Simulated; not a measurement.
# Mending a band-structure run on Ti

System: Ti (P6₃/mmc, 2 atoms in the cell).
Method of run A: Kohn-Sham DFT of a periodic cell, PBEsol0, built-in PAW.

The structure derives from an entry of the Crystallography Open Database. The run did not end well. Text and figures count atoms from 1; the logs count them from 0 in places.

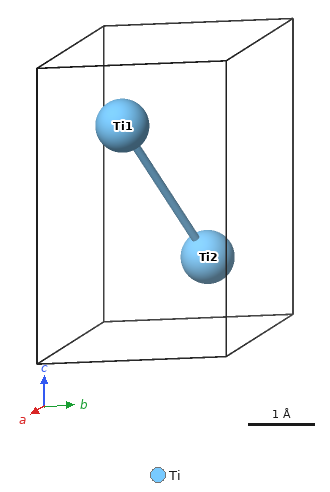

Fig. 1: The input geometry (ball-and-stick view of the cell of the calculation, seen slightly off an axis; atoms are numbered from 1 in the order of the input). Near neighbours in the crystal (not all of them lie inside the picture): Ti has 12 Ti at 2.89 to 2.95 Å.

**Input, run A**
```yaml
crystal:
  lattice:
    - [2.95, 0.0, 0.0]
    - [-1.475, 2.5547749412, 0.0]
    - [0.0, 0.0, 4.68]
  atoms:
    - { symbol: Ti, position: [0.6666666667, 0.3333333333, 0.75] }
    - { symbol: Ti, position: [0.3333333333, 0.6666666667, 0.25] }
hamiltonian:
  xc: { exchange: pbesol, correlation: pbesol, exx: { coeff: 0.25 } }
  pseudopotentials: { kind: paw }
kpoints:
  mp_grid: { grid: [6, 6, 3] }
  band_path:
    path:
      - [[0.0, 0.0, 0.0], [0.5, 0.0, 0.0], [0.3333333333, 0.3333333333, 0.0], [0.0, 0.0, 0.0], [0.0, 0.0, 0.5], [0.5, 0.0, 0.5], [0.3333333333, 0.3333333333, 0.5], [0.0, 0.0, 0.5]]
      - [[0.5, 0.0, 0.5], [0.5, 0.0, 0.0]]
      - [[0.3333333333, 0.3333333333, 0.0], [0.3333333333, 0.3333333333, 0.5]]
    npoints: 4
scf:
  occupations: { method: fermi_dirac, width: 0.05 }
  n_extra_bands: 6
output:
  forces: true
  stress: true
  eigenvalues: true
  fatbands: false
  write_density: true
  write_potential: true
  elf: true
  volumetric_format: npy
```

Launched with:
```bash
dft run input.yaml --threads 2 --pin off --max-ram 5632MiB --backend cpu --events-out ev --progress --plain --runs-dir out
```

Hardware: 2 threads of Arm Neoverse V2, 24 GiB of memory available, shared host.

**Output, shortened to warnings, some set-up lines, iterations and results (run A)**
```
Warning: output.stress: scf.convergence.dr2_threshold = 1e-7 eV (the SCF's general default) is looser than the 2e-10 eV advised for a printed stress (1e-10 eV for each atom of the cell: 2). What an SCF threshold leaves in a stress goes as its square root, and in the free energy as the threshold itself, and one threshold admits the most on a small cell: of the crystals measured, under no hybrid …
Warning: output.stress: scf.exx.energy_threshold = 1e-6 eV is looser than the 2e-8 eV advised for a stress under a hybrid functional (1e-8 eV for each atom of the cell: 2). Every SCF of the exchange loop can meet its threshold on dr2 while the loop round them stops early: no threshold on dr2 bounds what that leaves in the stress. Set scf.exx.energy_threshold to 2e-8 eV or tighter. The threshold …
Error: the pass "band path" is not served: it follows an SCF under a hybrid functional, so it would have to apply that functional's exchange operator directly, as a sum over orbital pairs, which on k-points of its own, be they those of the SCF's mesh, such a pass takes under an unscreened kernel only where the SCF fills whole bands under a gap, and this one does not: choose a screened hybrid …
Basis set: ecut = 420 eV, 687 PW (Γ), exchange–correlation on 40×40×64 points (8 copies of the dense FFT grid, shifted against one another)
Symmetry: 24 space group operations
k-points: 14 of 108
Initial density: superposition of atomic densities (neutral atoms: chi_scale 0, normalization atom), corrected by the library's trained network
[...]
SCF iter   1: F=—  HF=-4947.753089 eV  |F-HF|=—  |Δ(HF+E_count)|=         —  Δρ=9.15e-3  dr2=2.39e-2  ethr=1.77e-3  ⟨swp⟩=4.8  Hψ=938  notcnv=0
SCF iter   2: F=—  HF=-4947.746679 eV  |F-HF|=—  |Δ(HF+E_count)|=   6.41e-3  Δρ=4.44e-3  dr2=6.47e-3  ethr=9.96e-5  ⟨swp⟩=3.1  Hψ=560  notcnv=0
SCF iter   3: F=—  HF=-4947.745760 eV  |F-HF|=—  |Δ(HF+E_count)|=   9.18e-4  Δρ=1.26e-3  dr2=5.55e-4  ethr=2.33e-6  ⟨swp⟩=2.3  Hψ=1105  notcnv=0
SCF iter   4: F=—  HF=-4947.745618 eV  |F-HF|=—  |Δ(HF+E_count)|=   1.42e-4  Δρ=2.86e-4  dr2=2.77e-5  ethr=2.31e-6  ⟨swp⟩=3.7  Hψ=513  notcnv=0
SCF iter   5: F=—  HF=-4947.745619 eV  |F-HF|=—  |Δ(HF+E_count)|=   1.24e-6  Δρ=4.60e-5  dr2=4.18e-7  ethr=1.15e-7  ⟨swp⟩=4.4  Hψ=555  notcnv=0
[... 38 lines ...]
SCF iter   9: F=-4961.507642 eV  HF=-4961.507642 eV  |F-HF|=1.14e-9  |Δ(HF+E_count)|=   3.14e-8  Δρ=2.18e-6  dr2=2.05e-9  ethr=1.00e-12  ⟨swp⟩=5.2  Hψ=758  notcnv=0
SCF 7 converged in 9 iterations: F = -4961.507642 eV  dr2 = 2.05e-9
SCF iter   1: F=—  HF=-4961.507642 eV  |F-HF|=—  |Δ(HF+E_count)|=         —  Δρ=2.81e-6  dr2=1.70e-9  ethr=5.56e-10  ⟨swp⟩=4.9  Hψ=655  notcnv=0
SCF iter   2: F=-4961.507642 eV  HF=-4961.507642 eV  |F-HF|=5.18e-11  |Δ(HF+E_count)|=  5.28e-11  Δρ=7.81e-7  dr2=9.71e-11  ethr=6.79e-12  ⟨swp⟩=4.1  Hψ=666  notcnv=0
SCF 8 converged in 2 iterations: F = -4961.507642 eV  dr2 = 9.71e-11
  Residual-converged pass: ⟨swp⟩=2.0  Hψ=398  notcnv=0  max |occ|·‖R‖ = 1.9e-6 eV (tolerance 2.4e-6 eV)  dr2=9.79e-11  dr2_onsite=3.84e-11  max |Δocc| = 1.8e-15
hybrid outer 7: dexx = +8.804e-10 eV, tail = 3.85e-10 eV, Δε = 8.27e-5 eV (about 2.59e-5 eV left of the loop's levels), ΔF = 7.40e-17 eV/Å (tail 2.33e-17)
hybrid SCF converged: 7 outer / 32 inner (+8 warm-up), last move |dexx| = 8.80e-10 eV, tail = 3.85e-10 eV
Stability not checked: this state was not tested for a lower state beside it, because the functional holds exact exchange (a hybrid, or Hartree-Fock), whose exchange loop this test does not read (fock_operator; see scf.lower_state_search)
Free energy (F): -4961.507642 eV
Frozen-core exchange: fock
Harris-Foulkes:  -4961.507642 eV  (|F-HF|=5.18e-11)
Internal energy: -4961.500031 eV  (E = F + TS)
E sigma→0 (E₀):  -4961.503837 eV
Entropy (-TS):   -0.007611 eV (-3.805 meV/atom)
Fermi energy:    13.339329 eV
--- Per-component energies (eV) ---
  E_band       = -393.772951
  E_kinetic    = 541.810129
  E_local      = -1623.012880  (includes V_loc(G=0)·N_el)
  E_nonlocal   = 12.503597
  E_hartree    = 657.254539
  E_xc         = -150.100623
  E_vxc        = -188.168312  (∫ρ·V_xc dr)
  E_exx        = -87.896781  (= α·E_x^exact, valence–valence)
  E_paw        = -2011.451214  (= ΣΔE_a)
  E_vpaw       = -275.621112  (= ΣTr[D̂ρ^β])
  E_aug_tail   = 0.000227  (compensation charges beyond the density's cutoff)
  E_ewald      = -2300.478866
  E_core_change = -0.128160  (= ΣΔE_core)
  E_smearing   = -0.007611  (= −TS)
  E_closure    = 0.000000  (closes the sum)
  Σ components = -4961.507642   (vs F -4961.507642, Δ=0.00e0)
--- Forces (eV/Å), atoms counted from 1 ---
  atom   1  Ti    -0.00000000    -0.00000000     0.00000000
  atom   2  Ti    -0.00000000     0.00000000    -0.00000000
  max |Σ_I F_I| component: 7.40e-17 eV/Å
--- Stress (GPa, compression-positive) ---
       -5.459946      -0.000000       0.000000
       -0.000000      -5.459946      -0.000000
        0.000000      -0.000000      -7.883099
  P = ⅓ Tr σ = -6.2677 GPa (-62.677 kbar)
Error: the pass "band path" is not served: it follows an SCF under a hybrid functional, so it would have to apply that functional's exchange operator directly, as a sum over orbital pairs, which on k-points of its own, be they those of the SCF's mesh, such a pass takes under an unscreened kernel …
```

Diagnose this run and give a change of the input that cures it.

The run ended with an error: “the pass "band path" is not served: it follows an SCF under a hybrid functional, so it would have to apply that functional's exchange operator directly, as a sum over orbital pairs, which on k-points of its own, be they those of the SCF's mesh, such a pass takes under an unscreened kernel only where the SCF fills …” The program warns: an analysis step after the SCF failed; the exchange loop's threshold is looser than advised for the stress; the SCF threshold is looser than advised for the printed stress.

A run of the same system that converges differs from this input as follows (lines with − go, lines with + come):
```diff
-  mp_grid: { grid: [6, 6, 3] }
-  band_path:
-    path:
-      - [[0.0, 0.0, 0.0], [0.5, 0.0, 0.0], [0.3333333333, 0.3333333333, 0.0], [0.0, 0.0, 0.0], [0.0, 0.0, 0.5], [0.5, 0.0, 0.5], [0.3333333333, 0.3333333333, 0.5], [0.0, 0.0, 0.5]]
-      - [[0.5, 0.0, 0.5], [0.5, 0.0, 0.0]]
-      - [[0.3333333333, 0.3333333333, 0.0], [0.3333333333, 0.3333333333, 0.5]]
-    npoints: 4
+  mp_grid: { grid: [5, 5, 3] }
-  n_extra_bands: 6
-  fatbands: false
```

**Output, shortened to warnings, some set-up lines, iterations and results (run B)**
```
Warning: output.stress: scf.convergence.dr2_threshold = 1e-7 eV (the SCF's general default) is looser than the 2e-10 eV advised for a printed stress (1e-10 eV for each atom of the cell: 2). What an SCF threshold leaves in a stress goes as its square root, and in the free energy as the threshold itself, and one threshold admits the most on a small cell: of the crystals measured, under no hybrid …
Warning: output.stress: scf.exx.energy_threshold = 1e-6 eV is looser than the 2e-8 eV advised for a stress under a hybrid functional (1e-8 eV for each atom of the cell: 2). Every SCF of the exchange loop can meet its threshold on dr2 while the loop round them stops early: no threshold on dr2 bounds what that leaves in the stress. Set scf.exx.energy_threshold to 2e-8 eV or tighter. The threshold …
Basis set: ecut = 420 eV, 687 PW (Γ), exchange–correlation on 40×40×64 points (8 copies of the dense FFT grid, shifted against one another)
Symmetry: 24 space group operations
k-points: 10 of 75
Initial density: superposition of atomic densities (neutral atoms: chi_scale 0, normalization atom), corrected by the library's trained network
[...]
SCF iter   1: F=—  HF=-4947.777065 eV  |F-HF|=—  |Δ(HF+E_count)|=         —  Δρ=8.31e-3  dr2=1.78e-2  ethr=1.77e-3  ⟨swp⟩=4.8  Hψ=621  notcnv=0
SCF iter   2: F=—  HF=-4947.772119 eV  |F-HF|=—  |Δ(HF+E_count)|=   4.95e-3  Δρ=3.88e-3  dr2=4.50e-3  ethr=7.41e-5  ⟨swp⟩=3.1  Hψ=376  notcnv=0
SCF iter   3: F=—  HF=-4947.771454 eV  |F-HF|=—  |Δ(HF+E_count)|=   6.65e-4  Δρ=9.86e-4  dr2=3.29e-4  ethr=1.37e-6  ⟨swp⟩=3.1  Hψ=740  notcnv=0
SCF iter   4: F=—  HF=-4947.771369 eV  |F-HF|=—  |Δ(HF+E_count)|=   8.46e-5  Δρ=1.81e-4  dr2=6.63e-6  ethr=1.37e-6  ⟨swp⟩=4.1  Hψ=365  notcnv=0
SCF iter   5: F=—  HF=-4947.771372 eV  |F-HF|=—  |Δ(HF+E_count)|=   2.94e-6  Δρ=4.40e-5  dr2=4.24e-7  ethr=2.76e-8  ⟨swp⟩=4.5  Hψ=381  notcnv=0
[... 26 lines ...]
SCF iter  11: F=-4961.469674 eV  HF=-4961.469674 eV  |F-HF|=7.80e-9  |Δ(HF+E_count)|=   1.63e-7  Δρ=5.09e-6  dr2=9.48e-9  ethr=2.17e-12  ⟨swp⟩=5.9  Hψ=578  notcnv=0
SCF 4 converged in 11 iterations: F = -4961.469674 eV  dr2 = 9.48e-9
SCF iter   1: F=—  HF=-4961.469677 eV  |F-HF|=—  |Δ(HF+E_count)|=         —  Δρ=8.45e-6  dr2=2.43e-8  ethr=4.92e-9  ⟨swp⟩=5.7  Hψ=423  notcnv=0
SCF iter   2: F=-4961.469677 eV  HF=-4961.469677 eV  |F-HF|=1.11e-9  |Δ(HF+E_count)|=   8.88e-8  Δρ=2.97e-6  dr2=2.46e-9  ethr=8.30e-11  ⟨swp⟩=4.7  Hψ=439  notcnv=0
SCF 5 converged in 2 iterations: F = -4961.469677 eV  dr2 = 2.46e-9
  Residual-converged pass: ⟨swp⟩=2.8  Hψ=300  notcnv=0  max |occ|·‖R‖ = 2.2e-6 eV (tolerance 2.4e-6 eV)  dr2=2.46e-9  dr2_onsite=5.51e-10  max |Δocc| = 3.6e-13
hybrid outer 4: dexx = +1.619e-7 eV, tail = 6.57e-9 eV, Δε = 2.27e-4 eV (about 3.32e-5 eV left of the loop's levels), ΔF = 1.48e-16 eV/Å (tail 5.66e-17)
hybrid SCF converged: 4 outer / 24 inner (+7 warm-up), last move |dexx| = 1.62e-7 eV, tail = 6.57e-9 eV
Stability not checked: this state was not tested for a lower state beside it, because the functional holds exact exchange (a hybrid, or Hartree-Fock), whose exchange loop this test does not read (fock_operator; see scf.lower_state_search)
Free energy (F): -4961.469678 eV
Frozen-core exchange: fock
Harris-Foulkes:  -4961.469678 eV  (|F-HF|=1.11e-9)
Internal energy: -4961.459191 eV  (E = F + TS)
E sigma→0 (E₀):  -4961.464434 eV
Entropy (-TS):   -0.010486 eV (-5.243 meV/atom)
Fermi energy:    13.257882 eV
--- Per-component energies (eV) ---
  E_band       = -392.720120
  E_kinetic    = 542.094463
  E_local      = -1624.621993  (includes V_loc(G=0)·N_el)
  E_nonlocal   = 12.877284
  E_hartree    = 658.350583
  E_xc         = -150.084624
  E_vxc        = -188.151129  (∫ρ·V_xc dr)
  E_exx        = -87.822744  (= α·E_x^exact, valence–valence)
  E_paw        = -2011.645362  (= ΣΔE_a)
  E_vpaw       = -275.975147  (= ΣTr[D̂ρ^β])
  E_aug_tail   = 0.000228  (compensation charges beyond the density's cutoff)
  E_ewald      = -2300.478866
  E_core_change = -0.128160  (= ΣΔE_core)
  E_smearing   = -0.010486  (= −TS)
  E_closure    = 0.000001  (closes the sum)
  Σ components = -4961.469678   (vs F -4961.469678, Δ=-9.09e-13)
--- Forces (eV/Å), atoms counted from 1 ---
  atom   1  Ti    -0.00000000    -0.00000000     0.00000000
  atom   2  Ti    -0.00000000     0.00000000    -0.00000000
  max |Σ_I F_I| component: 1.48e-16 eV/Å
--- Stress (GPa, compression-positive) ---
       -6.298995      -0.000000       0.000000
       -0.000000      -6.298995      -0.000000
        0.000000      -0.000000      -8.643665
  P = ⅓ Tr σ = -7.0806 GPa (-70.806 kbar)
```

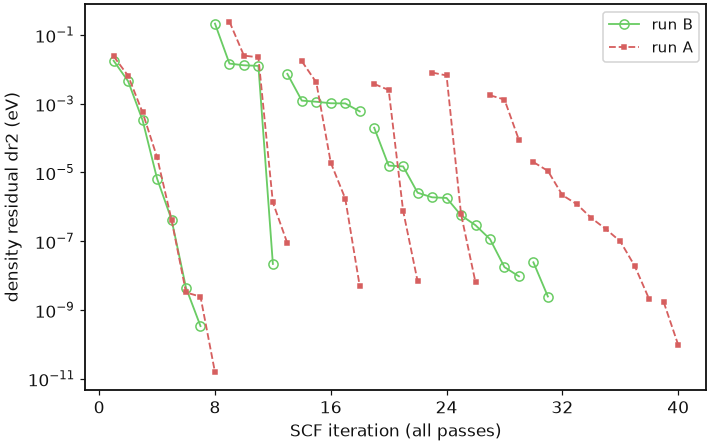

Fig. 2: Convergence of the two runs: density residual dr2 against the SCF iteration. A break in a curve parts two SCF passes. Run B takes 31 iterations in all, and run A stops after 40.

**The two runs side by side**

```csv
quantity,run A,run B
outcome,error,converged
free energy per atom (eV),–,−2480.7348
gap on the mesh (eV),–,0.00
pressure (GPa),–,−7.08
volume per atom (Å³),–,17.64
largest force (eV/Å),–,0.000
SCF iterations,–,31
irreducible k-points,–,10
plane waves at Γ,–,687
wall time (shared host),13 s,8.2 s
```

Notes on run B: Warnings of the run: the exchange loop's threshold is looser than advised for the stress; the SCF threshold is looser than advised for the printed stress. The k-point mesh may be coarse for a cell of this size, so the results may not be converged.
